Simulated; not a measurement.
Ti$_{3}$O

```
CELL_PARAMETERS angstrom
5.09957 0.00000 0.00000
-2.54979 4.41636 0.00000
0.00000 0.00000 9.37283
ATOMIC_POSITIONS crystal
Ti 0.33385 0.00595 0.11848
Ti 0.99405 0.32790 0.11848
Ti 0.67210 0.66615 0.11848
Ti 0.99405 0.66615 0.38152
Ti 0.67210 0.00595 0.38152
Ti 0.33385 0.32790 0.38152
Ti 0.66615 0.99405 0.88152
Ti 0.00595 0.67210 0.88152
Ti 0.32790 0.33385 0.88152
Ti 0.00595 0.33385 0.61848
Ti 0.32790 0.99405 0.61848
Ti 0.66615 0.67210 0.61848
O 0.66667 0.33333 0.25000
O 0.33333 0.66667 0.75000
O 0.00000 0.00000 0.25000
O 0.00000 0.00000 0.75000
```

Space group P-31c; computed without spin polarisation.

Theory: DFT PBEsol, scalar-relativistic, plane waves, PAW.

Question: Predict the valence pseudo-density and electron localisation function between the atoms.

Answer: Ti–O (2.09 Å): the density is about 0.48 e/Å³ at the midpoint; the ELF peaks at about 0.80 in the valence shell of O, 0.6 Å from its nucleus, and is about 0.15 at the midpoint; no localised pair shows between them.
Ti–Ti (2.81 Å): ρ is about 0.21 e/Å³ halfway; the ELF is about 0.20 at the midpoint; no shared electron pair shows on this line.
Ti–Ti (3.01 Å): the density is about 0.17 e/Å³ at the midpoint; the ELF is about 0.15 at the midpoint: no shared electron pair shows on this line.
The ELF has a maximum of about 0.80 in the space between the atoms, 1.7 Å from four Ti atoms, on no atom or two-centre bond.

Question: Does the calculation give a band gap?

Answer: It has no gap at the Fermi level in this calculation; for some compounds with open d or f shells that is a failure of the functional, or of the magnetic order tried, and not a property.

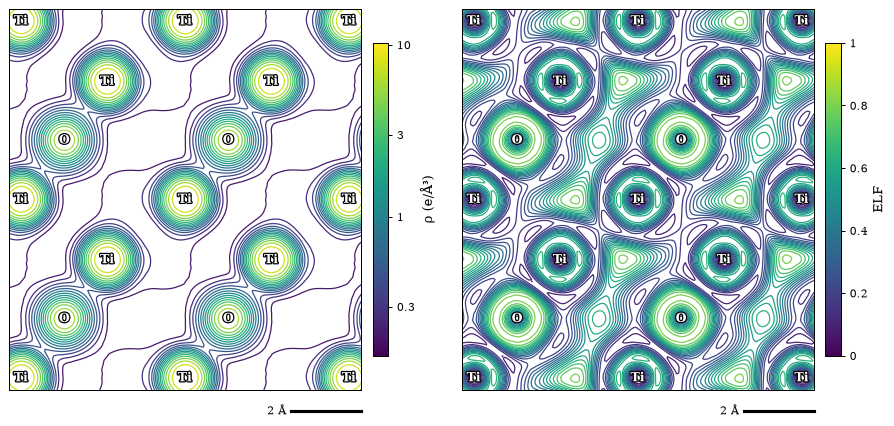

Computed valence pseudo-density and electron localisation function on the (11̄0) plane of the conventional cell, in this order. 

In a PAW calculation such maps are meaningful between the atoms, not at the nuclei.

The PBEsol cell relaxation behind this (16 atoms in its input) took 2.9 min of wall time on 4 threads of virtual AMD Turin (Zen 5), with a peak memory of 1.6 GiB. Launch command: `dft run input.yaml --threads 4 --pin off --max-ram 10240MiB --backend cpu --events-out ev --progress --plain --runs-dir out`. The host was shared with other jobs. The program was a development build.
